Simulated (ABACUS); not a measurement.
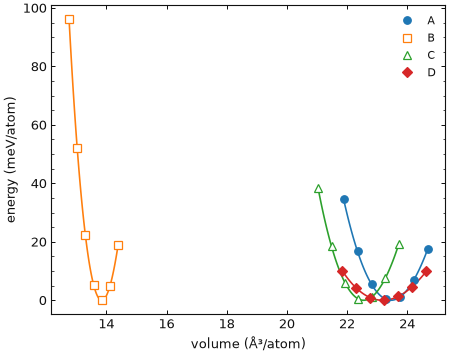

The plot gives the computed energy against volume, with one curve for each element, for Hf, Mg, Ru and Zr (all in space group P6_3/mmc (No. 194)). The labels are replaced by letters.

Calculation (ABACUS 3.10.1): DFT in plane waves or numerical atomic orbitals with pseudopotentials, no spin polarisation; energies at scaled volumes of the given cell, shape and fractions fixed, counted from the fit's minimum, third-order Birch-Murnaghan fit. Level: PBE.

```json
{"setting": "occupations", "value": "Fermi–Dirac"}
{"setting": "smearing width", "value": "0.05 eV"}
{"setting": "potentials", "value": "PseudoDojo NC SR 0.4.1 PBE standard"}
{"setting": "wave cutoff", "value": "1361 eV"}
{"setting": "density cutoff", "value": "5442 eV"}
```

Which letter stands for which compound?

Answer. A: Zr; B: Ru; C: Hf; D: Mg.

Caveats: home made orbitals; the atomic fractions, and in a volume scan the shape, are frozen while scaling, which makes layered, chain and framework solids too stiff.

Run times: 32 timed runs behind this (PBE equation of state; inputs of 2 atoms) needed 2.9 to 56 s of wall time each (median 5.9 s), on 4 MPI ranks of AMD EPYC 7B13 (Zen 3) or Intel Xeon Platinum 8581C (Emerald Rapids). Launch command: `OMP_NUM_THREADS=1 mpirun -np 4 abacus > log`. The hosts were shared, so the times are rough.
